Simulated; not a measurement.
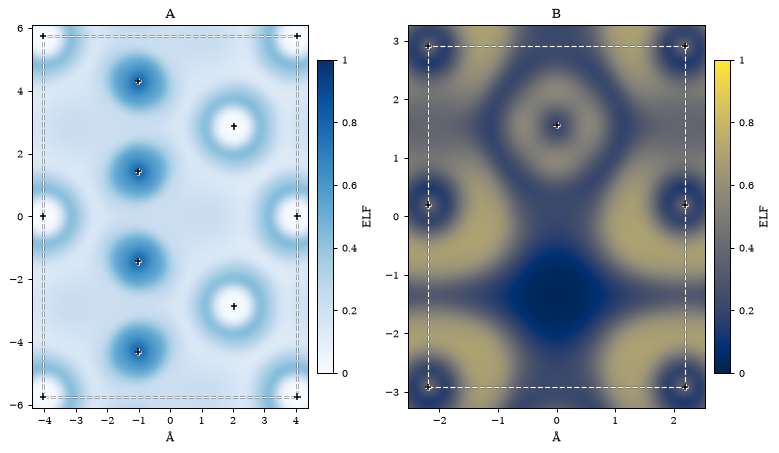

The ELF of 2 systems, each on a plane through atoms (crosses mark nuclei in the plane).

All numbers below come from DFT PBE, spin-orbit coupling, plane waves, PAW.

System 1: BaAs2Pd2, the (010) plane of the conventional cell. Space group P4/mmm; a cell that goes back to a database of computed crystals (as listed there, or changed since), not necessarily the ambient phase; started from the BaAs2Pd2 prototype, which need not be the ambient phase.

```xyz
5
Lattice="4.3892 0.0000 0.0000 0.0000 4.3892 0.0000 0.0000 0.0000 5.8312" Properties=species:S:1:pos:R:3 pbc="T T T"
As    2.1946    2.1946    4.2717
As    2.1946    2.1946    1.5596
Ba    0.0000    0.0000    0.0000
Pd    2.1946    0.0000    2.9156
Pd    0.0000    2.1946    2.9156
```

System 2: PbAu2, the (110) plane of the conventional cell. Space group Fd-3m; started from the PbAu2 prototype.

Q: Match each panel to its system.

A: Panel A is system 2, PbAu2: the plane holds Pb and Au. Au–Au (2.87 Å): the ELF is about 0.25 at the midpoint: no localised pair shows between them. Panel B is system 1, BaAs2Pd2: the plane holds As and Pd. As–Pd (2.58 Å): the ELF is about 0.35 at the midpoint and 0.20 at its lowest between the atoms.

Time and hardware: of two timed runs behind this (inputs of 5 to 6 atoms), the shorter needed 23 s of wall time and the longer 3.5 min, on 4 threads of Arm Neoverse V2. Of these: PBE single point with spin-orbit coupling, 23 s. The hosts were shared, so the times are rough. The program was a development build.
